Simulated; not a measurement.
System: SnS, space group Cmcm (No. 63).

Starting cell:
```yaml
crystal:
  lattice:
    - [1.88668, -5.06314, 0.00000]
    - [1.88668, 5.06314, 0.00000]
    - [0.00000, 0.00000, 3.71638]
  atoms:
    - { symbol: Sn, position: [0.88461, 0.11539, 0.25000] }
    - { symbol: Sn, position: [0.11539, 0.88461, 0.75000] }
    - { symbol: S, position: [0.63745, 0.36255, 0.25000] }
    - { symbol: S, position: [0.36255, 0.63745, 0.75000] }
```

Method: harmonic phonon frequencies at the zone centre with atoms at rest in the given cell, without the long-range term of polar modes, the three translations left out, imaginary frequencies are negative; plane waves with PAW datasets, Γ-centred k mesh. Level: PBE with D3(BJ), no spin polarisation.

- wave cutoff: 420 eV
- k mesh: 12×12×12
- occupations: Gaussian
- smearing width: 0.02 eV
- pressure: 25 GPa
- phonon method: linear response

Predict the zone-centre optical phonon frequencies (the three acoustic modes are left out).

No frequency is imaginary, so the structure is stable to these displacements (zone-boundary modes weren't tested here). The highest mode lies at 338.2 cm⁻¹. The optical modes lie at 42.3, 101.7, 146.6, 148.9, 204.9, 229.8, 281.6, 282.4, 338.2 cm⁻¹.

```json
{"frequency (cm⁻¹)": "42.3"}
{"frequency (cm⁻¹)": "101.7"}
{"frequency (cm⁻¹)": "146.6"}
{"frequency (cm⁻¹)": "148.9"}
{"frequency (cm⁻¹)": "204.9"}
{"frequency (cm⁻¹)": "229.8"}
{"frequency (cm⁻¹)": "281.6"}
{"frequency (cm⁻¹)": "282.4"}
{"frequency (cm⁻¹)": "338.2"}
```

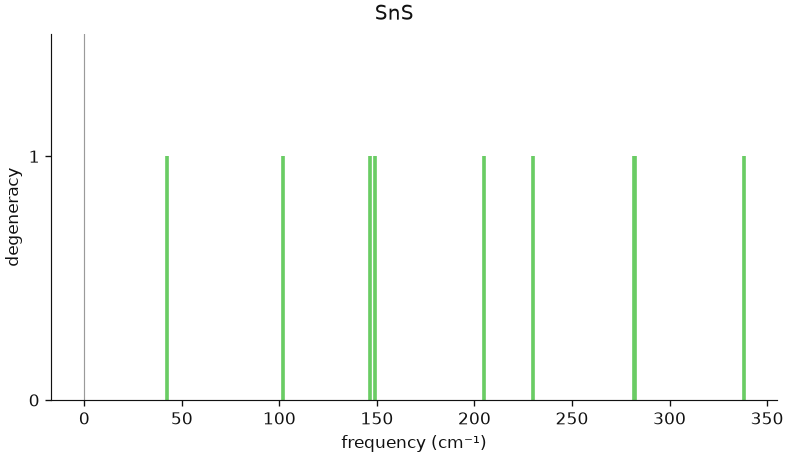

Note: metal sensitive to the k mesh; narrow smearing for a metal.

The PBE+D3(BJ) phonon run behind this needed 60 s (wall time) on 2 threads of AMD EPYC 9R45 (Zen 5), with a peak memory of 2.1 GiB. Command: `dft run input.yaml --threads 2 --pin off --max-ram 7168MiB --backend cpu --events-out ev --progress --plain --runs-dir out`. The host was shared, and the program was a development build.
